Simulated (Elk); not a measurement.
SnSe$_{2}$: single-point calculation

The run: single-point calculation of SnSe$_{2}$ (P-3m1, 3 atoms in the cell). Method and program: DFT, LDA (Perdew-Wang), all-electron APW+lo, Dirac cores, scalar-relativistic bands, no spin polarisation (Elk 11.2.3 (patched build)).

The structure derives from an entry of the Crystallography Open Database.

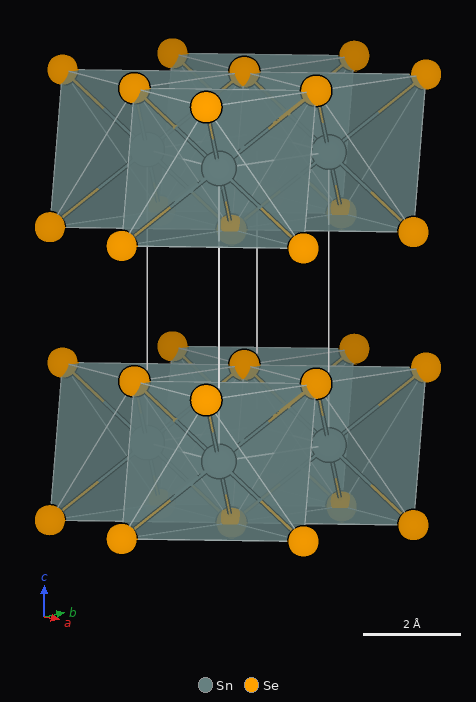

*The structure (polyhedral view of the cell of the calculation, seen slightly off an axis; polyhedra are completed across the faces of the cell).*

Key numbers:

| quantity | value |
| --- | --- |
| outcome | converged |
| space group (tolerance 0.01 Å) | P-3m1 (164) |
| total energy | −11027.965492 hartree |
| Fermi energy | 0.169524 hartree |
| hardware | 1 thread of Intel Xeon @ 2.50GHz (Skylake/Cascade Lake), 64 GiB of memory available, shared host |
| wall time | 31 s |
| peak memory | 0.07 GiB |

Remarks:

The program warns: core states of species 1 leak from the muffin-tin; core states of species 2 leak from the muffin-tin.

The input (elk.in):
```
tasks
  0

xctype
  3

rgkmax
  7.0

gmaxvr
  12.0

lmaxapw
  8

lmaxo
  6

lmaxi
  3

nrmtscf
  1.5

nempty
  5

epspot
  1e-06

epsengy
  1e-05

maxscl
  120

lradstp
  4

swidth
  0.001

sppath
  './'

avec
  7.20174626095 0.00000000000 0.00000000000
  -3.60087313047 6.23689521355 0.00000000000
  0.00000000000 0.00000000000 11.59535950070

atoms
  2
  'Sn.in'
  1
  0.000000000000 0.000000000000 0.000000000000   0.000 0.000 0.000
  'Se.in'
  2
  0.333333333000 0.666666667000 0.249000000000   0.000 0.000 0.000
  0.666666667000 0.333333333000 0.751000000000   0.000 0.000 0.000

ngridk
  6 6 4
```

Command:
```bash
OMP_NUM_THREADS=1 elk
```

Standard output:
```
┌─────────────────────────────────┐
│ Elk code version 11.2.3 started │
└─────────────────────────────────┘

┌──────────────────┐
│ Current task : 0 │
└──────────────────┘

Warning(gndstate): core states of species 1 leak from the muffin-tin :   0.1228288473E-03

Warning(gndstate): core states of species 2 leak from the muffin-tin :   0.1141711196E-03

┌──────────────────┐
│ Elk code stopped │
└──────────────────┘
```

INFO.OUT (set-up, first and last loops):
```
┌─────────────────────────┐
│ Elk code version 11.2.3 │
└─────────────────────────┘

All units are atomic (Hartree, Bohr, etc.)

┌─────────────────────────────────────────────────┐
│ Ground-state run starting from atomic densities │
└─────────────────────────────────────────────────┘

Lattice vectors :
   7.201746261       0.000000000       0.000000000
  -3.600873130       6.236895214       0.000000000
   0.000000000       0.000000000       11.59535950

Reciprocal lattice vectors :
  0.8724530245      0.5037109886      -0.000000000
   0.000000000       1.007421977       0.000000000
   0.000000000      -0.000000000      0.5418706774

Unit cell volume      :    520.8233915
Brillouin zone volume :   0.4762655009

Muffin-tin inner radius fraction :   0.1000000000E-01

Nuclei treated as point charges

Species : 1 (Sn)
 parameters loaded from : Sn.in
 name : tin
 nuclear charge    :   -50.00000000
 electronic charge :    50.00000000
 atomic mass :    216395.0922
 muffin-tin radius :    2.500000000
 number of radial points in muffin-tin :    897
 inner part over the whole radius :   0.9926607715E-02
 number on inner part of muffin-tin    :    645
 approximate nuclear radius :   0.8828114845E-04
 number of mesh points to nuclear radius :    337
 atomic positions (lattice), magnetic fields (Cartesian) :
  1 :   0.00000000  0.00000000  0.00000000    0.00000000  0.00000000  0.00000000

Species : 2 (Se)
 parameters loaded from : Se.in
 name : selenium
 nuclear charge    :   -34.00000000
 electronic charge :    34.00000000
 atomic mass :    143935.2749
 muffin-tin radius :    2.300000000
 number of radial points in muffin-tin :    749
 inner part over the whole radius :   0.9503408368E-02
 number on inner part of muffin-tin    :    533
 approximate nuclear radius :   0.7785908700E-04
 number of mesh points to nuclear radius :    271
 atomic positions (lattice), magnetic fields (Cartesian) :
  1 :   0.33333333 -0.33333333  0.24900000    0.00000000  0.00000000  0.00000000
  2 :  -0.33333333  0.33333333 -0.24900000    0.00000000  0.00000000  0.00000000

Total number of atoms per unit cell :    3
Total muffin-tin volume :    167.3798678
 ratio of muffin-tin to unit cell volume :   0.3213754807

Spin treatment :
 spin-unpolarised

Number of Bravais lattice symmetries :   24
Number of crystal symmetries         :   12
Crystal has inversion symmetry
Real symmetric eigensolver will be used

k-point grid :      6     6     4
k-point offset :    0.000000000       0.000000000       0.000000000
k-point set is reduced with full crystal symmetry group
Total number of k-points :       24

Muffin-tin radius times maximum |G+k| :    7.000000000
 using average radius
Maximum |G+k| for APW functions       :    2.957746479
Maximum (1/2)|G+k|²                   :    4.374132117
Maximum |G| for potential and density :    12.00000000
Constant for pseudocharge density :    8
 order of it for each species :   15  15
 order of it for pair densities of each species (exact exchange by exxq0 0: 15) :   11   9
Radial integration step length :    4

G-vector grid sizes :     28    28    45
Number of G-vectors :    15243

Maximum angular momentum used for
 APW functions            :    8
 outer part of muffin-tin :    6
 inner part of muffin-tin :    3

Total nuclear charge    :   -118.0000000
Total core charge       :    66.00000000
Total valence charge    :    52.00000000
Total excess charge     :    0.000000000
Total electronic charge :    118.0000000

Effective Wigner radius, rₛ :    1.017591073

Number of empty states         :     15
Total number of valence states :     42
Total number of core states    :     66

Third-order local-orbitals added for an l without core states : T
Total number of local-orbitals :     57

Exchange-correlation functional :      3     0     0
 Perdew-Wang/Ceperley-Alder, Phys. Rev. B 45, 13244 (1992)
 gradient requirement :    0
 local density approximation (LDA)

Smearing type :    3
 Fermi-Dirac
Smearing width :   0.1000000000E-02
Effective electronic temperature (K) :    315.7750248

Mixing type :    3
 Broyden mixing, J. Phys. A: Math. Gen. 17, L317 (1984)

Kohn-Sham potential initialised from atomic data

┌──────────────────────────────┐
│ Self-consistent loop started │
└──────────────────────────────┘

┌─────────────────┐
│ Loop number : 1 │
└─────────────────┘

Energies :
 Fermi                       :     0.58940913744493E-01
 sum of occupied eigenvalues :     -6551.1341838957
 electron kinetic            :      11464.002000842
 core electron kinetic       :      10809.212471839
 Coulomb                     :     -22162.885184667
 Coulomb potential           :     -17570.220393356
 nuclear-nuclear             :     -1097.6154450812
 electron-nuclear            :     -24581.889321306
 Hartree                     :      3516.6195817199
 Madelung                    :     -13377.774987989
 xc potential                :     -444.91579138167
 exchange                    :     -318.72180820906
 correlation                 :     -10.946157316831
 electron entropic           :    -0.15604867218086E-10
 total energy                :     -11028.551149351

Charges :
 core                        :    66.00000000
 valence                     :    52.00000000
 interstitial                :    5.611240070
 muffin-tins (core leakage)
  species : 1 (Sn)
   atom 1                    :    47.74311421     (  0.1283934866E-03)
  species : 2 (Se)
   atom 1                    :    32.32282286     (  0.1154822764E-03)
   atom 2                    :    32.32282286     (  0.1154822764E-03)
 total in muffin-tins        :    112.3887599
 total calculated charge     :    117.9989588
 total charge                :    118.0000000
 error                       :   0.1041198177E-02

┌─────────────────┐
│ Loop number : 2 │
└─────────────────┘

Energies :
 Fermi                       :     0.59967264642186E-01
 sum of occupied eigenvalues :     -6551.0588083407
 electron kinetic            :      11463.599075777
 core electron kinetic       :      10808.986084101
 Coulomb                     :     -22162.916324473
 Coulomb potential           :     -17570.187595388
 nuclear-nuclear             :     -1097.6154450812
 electron-nuclear            :     -24581.982583049
 Hartree                     :      3516.6817036564
 Madelung                    :     -13377.822526779
 xc potential                :     -444.47028872977
 exchange                    :     -318.72265104795
 correlation                 :     -10.946158205317
 electron entropic           :    -0.17665200659800E-10
 total energy                :     -11028.986057949

Charges :
 core                        :    66.00000000
 valence                     :    52.00000000
 interstitial                :    5.612573084
 muffin-tins (core leakage)
  species : 1 (Sn)
   atom 1                    :    47.74701652     (  0.1282773884E-03)
  species : 2 (Se)
   atom 1                    :    32.32020520     (  0.1154923550E-03)
   atom 2                    :    32.32020520     (  0.1154923550E-03)
 total in muffin-tins        :    112.3874269
 total calculated charge     :    117.9989594
 total charge                :    118.0000000
 error                       :   0.1040615307E-02

RMS change in Kohn-Sham potential (target) :   0.9328982624E-01 (  0.1000000000E-05)
Absolute change in total energy (target)   :   0.4349085979     (  0.1000000000E-04)

[... loops left out ...]

┌──────────────────┐
│ Loop number : 16 │
└──────────────────┘

Energies :
 Fermi                       :     0.16952415779199
 sum of occupied eigenvalues :     -6540.2451772442
 electron kinetic            :      11466.110211769
 core electron kinetic       :      10809.791224909
 Coulomb                     :     -22164.365371170
 Coulomb potential           :     -17569.349060305
 nuclear-nuclear             :     -1097.6154450812
 electron-nuclear            :     -24585.648724317
 Hartree                     :      3518.8987982281
 Madelung                    :     -13379.690841017
 xc potential                :     -437.00632870741
 exchange                    :     -318.76427224503
 correlation                 :     -10.946059180582
 electron entropic           :    -0.61531462435501E-08
 total energy                :     -11027.965490833

Charges :
 core                        :    66.00000000
 valence                     :    52.00000000
 interstitial                :    5.687288676
 muffin-tins (core leakage)
  species : 1 (Sn)
   atom 1                    :    47.90850685     (  0.1228288474E-03)
  species : 2 (Se)
   atom 1                    :    32.20210224     (  0.1141711231E-03)
   atom 2                    :    32.20210224     (  0.1141711231E-03)
 total in muffin-tins        :    112.3127113
 total calculated charge     :    117.9990119
 total charge                :    118.0000000
 error                       :   0.9881189457E-03

RMS change in Kohn-Sham potential (target) :   0.8402031978E-08 (  0.1000000000E-05)
Absolute change in total energy (target)   :   0.5482137567E-05 (  0.1000000000E-04)

Convergence targets achieved

┌──────────────────┐
│ Loop number : 17 │
└──────────────────┘

Energies :
 Fermi                       :     0.16952415156781
 sum of occupied eigenvalues :     -6540.2451781448
 electron kinetic            :      11466.110210722
 core electron kinetic       :      10809.791224465
 Coulomb                     :     -22164.365370959
 Coulomb potential           :     -17569.349060161
 nuclear-nuclear             :     -1097.6154450812
 electron-nuclear            :     -24585.648724123
 Hartree                     :      3518.8987982448
 Madelung                    :     -13379.690840879
 xc potential                :     -437.00632870510
 exchange                    :     -318.76427224521
 correlation                 :     -10.946059180812
 electron entropic           :    -0.61531468325161E-08
 total energy                :     -11027.965491670

Charges :
 core                        :    66.00000000
 valence                     :    52.00000000
 interstitial                :    5.687288678
 muffin-tins (core leakage)
  species : 1 (Sn)
   atom 1                    :    47.90850685     (  0.1228288473E-03)
  species : 2 (Se)
   atom 1                    :    32.20210223     (  0.1141711196E-03)
   atom 2                    :    32.20210223     (  0.1141711196E-03)
 total in muffin-tins        :    112.3127113
 total calculated charge     :    117.9990119
 total charge                :    118.0000000
 error                       :   0.9881189376E-03

┌──────────────────────────────┐
│ Self-consistent loop stopped │
└──────────────────────────────┘

Warning : core states of species 1 leak from the muffin-tin :   0.1228288473E-03

Warning : core states of species 2 leak from the muffin-tin :   0.1141711196E-03

Wrote STATE.OUT
```

File LINENGY.OUT:
```
Species : 1 (Sn), atom : 1
 APW functions :
  l = 0, energy derivative = 0 :   0.1500000000
  l = 1, energy derivative = 0 :   0.1500000000
  l = 2, energy derivative = 0 :   0.1500000000
  l = 3, energy derivative = 0 :   0.1500000000
  l = 4, energy derivative = 0 :   0.1500000000
  l = 5, energy derivative = 0 :   0.1500000000
  l = 6, energy derivative = 0 :   0.1500000000
  l = 7, energy derivative = 0 :   0.1500000000
  l = 8, energy derivative = 0 :   0.1500000000
 local-orbital functions :
  l.o. = 1, l = 0, energy derivative = 0 :   0.1500000000
  l.o. = 1, l = 0, energy derivative = 1 :   0.1500000000
  l.o. = 2, l = 1, energy derivative = 0 :   0.1500000000
  l.o. = 2, l = 1, energy derivative = 1 :   0.1500000000
  l.o. = 3, l = 2, energy derivative = 0 :   0.1500000000
  l.o. = 3, l = 2, energy derivative = 1 :   0.1500000000
  l.o. = 4, l = 1, energy derivative = 0 :   0.1500000000
  l.o. = 4, l = 1, energy derivative = 0 :   -2.953635887
  l.o. = 5, l = 2, energy derivative = 0 :   0.1500000000
  l.o. = 5, l = 2, energy derivative = 0 :  -0.6150430596

Species : 2 (Se), atom : 1
 APW functions :
  l = 0, energy derivative = 0 :   0.1500000000
  l = 1, energy derivative = 0 :   0.1500000000
  l = 2, energy derivative = 0 :   0.1500000000
  l = 3, energy derivative = 0 :   0.1500000000
  l = 4, energy derivative = 0 :   0.1500000000
  l = 5, energy derivative = 0 :   0.1500000000
  l = 6, energy derivative = 0 :   0.1500000000
  l = 7, energy derivative = 0 :   0.1500000000
  l = 8, energy derivative = 0 :   0.1500000000
 local-orbital functions :
  l.o. = 1, l = 0, energy derivative = 0 :   0.1500000000
  l.o. = 1, l = 0, energy derivative = 1 :   0.1500000000
  l.o. = 2, l = 1, energy derivative = 0 :   0.1500000000
  l.o. = 2, l = 1, energy derivative = 1 :   0.1500000000
  l.o. = 3, l = 2, energy derivative = 0 :   0.1500000000
  l.o. = 3, l = 2, energy derivative = 1 :   0.1500000000
  l.o. = 4, l = 2, energy derivative = 0 :   0.1500000000
  l.o. = 4, l = 2, energy derivative = 0 :   -1.566755712
  l.o. = 5, l = 0, energy derivative = 0 :   0.1500000000
  l.o. = 5, l = 0, energy derivative = 0 :  -0.1027168367
  l.o. = 6, l = 2, energy derivative = 0 :   0.1500000000
  l.o. = 6, l = 2, energy derivative = 1 :   0.1500000000
  l.o. = 6, l = 2, energy derivative = 2 :   0.1500000000

Species : 2 (Se), atom : 2
 APW functions :
  l = 0, energy derivative = 0 :   0.1500000000
  l = 1, energy derivative = 0 :   0.1500000000
  l = 2, energy derivative = 0 :   0.1500000000
  l = 3, energy derivative = 0 :   0.1500000000
  l = 4, energy derivative = 0 :   0.1500000000
  l = 5, energy derivative = 0 :   0.1500000000
  l = 6, energy derivative = 0 :   0.1500000000
  l = 7, energy derivative = 0 :   0.1500000000
  l = 8, energy derivative = 0 :   0.1500000000
 local-orbital functions :
  l.o. = 1, l = 0, energy derivative = 0 :   0.1500000000
  l.o. = 1, l = 0, energy derivative = 1 :   0.1500000000
  l.o. = 2, l = 1, energy derivative = 0 :   0.1500000000
  l.o. = 2, l = 1, energy derivative = 1 :   0.1500000000
  l.o. = 3, l = 2, energy derivative = 0 :   0.1500000000
  l.o. = 3, l = 2, energy derivative = 1 :   0.1500000000
  l.o. = 4, l = 2, energy derivative = 0 :   0.1500000000
  l.o. = 4, l = 2, energy derivative = 0 :   -1.566755712
  l.o. = 5, l = 0, energy derivative = 0 :   0.1500000000
  l.o. = 5, l = 0, energy derivative = 0 :  -0.1027168367
  l.o. = 6, l = 2, energy derivative = 0 :   0.1500000000
  l.o. = 6, l = 2, energy derivative = 1 :   0.1500000000
  l.o. = 6, l = 2, energy derivative = 2 :   0.1500000000
```

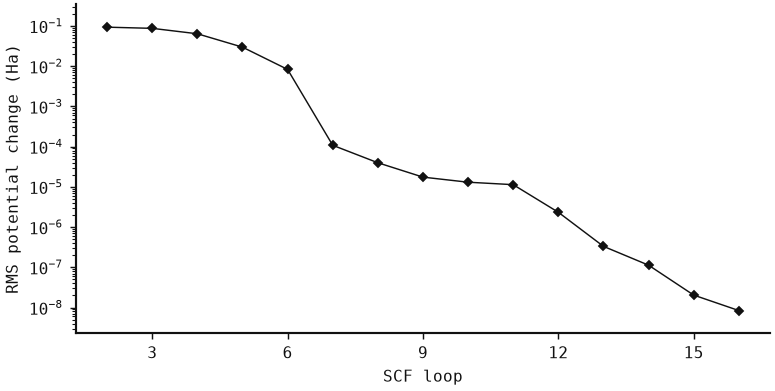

*Convergence of the self-consistent field: RMS potential change against the SCF loop.*

The residual falls at every step.
